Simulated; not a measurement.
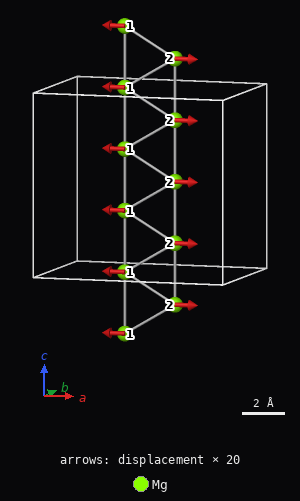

A relaxation of a wire of composition Mg. The starting structure is drawn; red arrows show the displacements (the part carried along by the change of the cell is left out), 20 times their true length.

Style: ball-and-stick. Shown: the 3 repeat of the cell, with the vacuum cut short, slightly off an axis.

Case: strip chain of atoms.

These are results of DFT PBE, scalar-relativistic, plane waves, PAW, not measurements. Settings: plane-wave cutoff 420 eV; k-point mesh 1 × 1 × 21; occupations gaussian; smearing width 0.05 eV; collinear spin; cell relaxed at fixed a, b, alpha, beta, gamma; force threshold 0.01 eV/Å; at most 45 steps.

Q: Describe the change and its energy.

A: The largest moves relative to the structure's centre, 0.059 Å, are those of Mg1 and Mg2. Along the periodic axis the drawn cell goes c 9.066 → 9.119 Å (+0.6 %). Among the contacts that change: Mg1–Mg2 2.978 → 3.085 Å, Mg1–Mg1 3.022 → 3.040 Å. After 3 accepted moves (4 points after the start) the energy has fallen by 13.1 meV per cell of the calculation. The largest force component goes from 0.17 to 0.0076 eV/Å. At 1 point the geometry stayed and the basis and grid were re-selected for the new cell (energy shift of less than 0.05 meV per cell of the calculation at most each time). Cost: 46 s on 2 threads of Intel(R) Xeon(R) Platinum 8259CL CPU @ 2.50GHz (Skylake/Cascade Lake) (shared host), peak memory 0.65 GiB.

Limits of the set-up: the k-point mesh may be coarse for a cell with partly filled bands.
